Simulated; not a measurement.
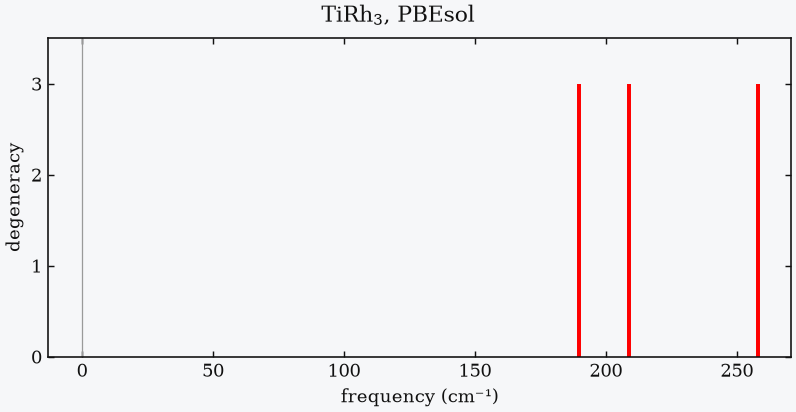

The figure shows the zone-centre optical phonon frequencies (the three acoustic modes are left out) for TiRh₃, space group Pm-3m (No. 221).

Cell as given: a = 3.737 Å, b = 3.737 Å, c = 3.737 Å, α = 90.00°, β = 90.00°, γ = 90.00°; 4 atoms.

Calculation: harmonic phonon frequencies at the zone centre with atoms at rest in the given cell, without the long-range term of polar modes, the three translations left out, imaginary frequencies are negative; plane waves with PAW datasets, Γ-centred k mesh. Level: PBEsol, no spin polarisation.

| setting | value |
| --- | --- |
| wave cutoff | 420 eV |
| k mesh | 12×12×12 |
| occupations | Fermi–Dirac |
| smearing width | 0.15 eV |
| pressure | 15 GPa |
| phonon method | linear response |

This calculation gives: highest mode 257.9 cm⁻¹ and lowest optical mode 189.8 cm⁻¹.

Now the cell is expanded by 5.3 % in volume, to 13.74 Å³/atom, with shape and atoms relaxed (pressure 0 GPa against 15). How do these quantities change?

The highest mode falls from 257.9 to 225.0 cm⁻¹ (−13 %) and the lowest optical mode falls from 189.8 to 170.2 cm⁻¹ (−10 %). The shift of the highest mode amounts to a Grüneisen parameter of 2.64.

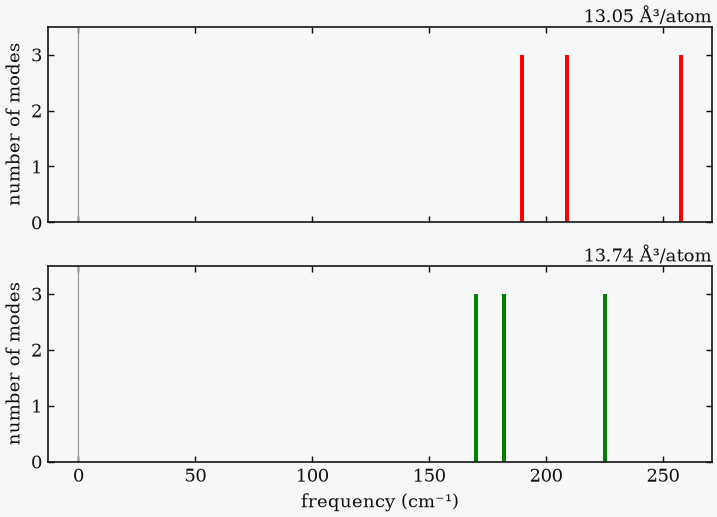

The two results together.

For both, limits of the calculation: metal sensitive to the k mesh.

Timing: of two timed runs behind this (PBEsol phonon), the shorter took 4.6 min of wall time and the longer 6.5 min, on one thread of Arm Neoverse V1 or Arm Neoverse V2. Launch command: `dft run input.yaml --threads 1 --pin off --max-ram 3072MiB --backend cpu --events-out ev --progress --plain --runs-dir out`. The hosts were shared with other jobs. The program was a development build.
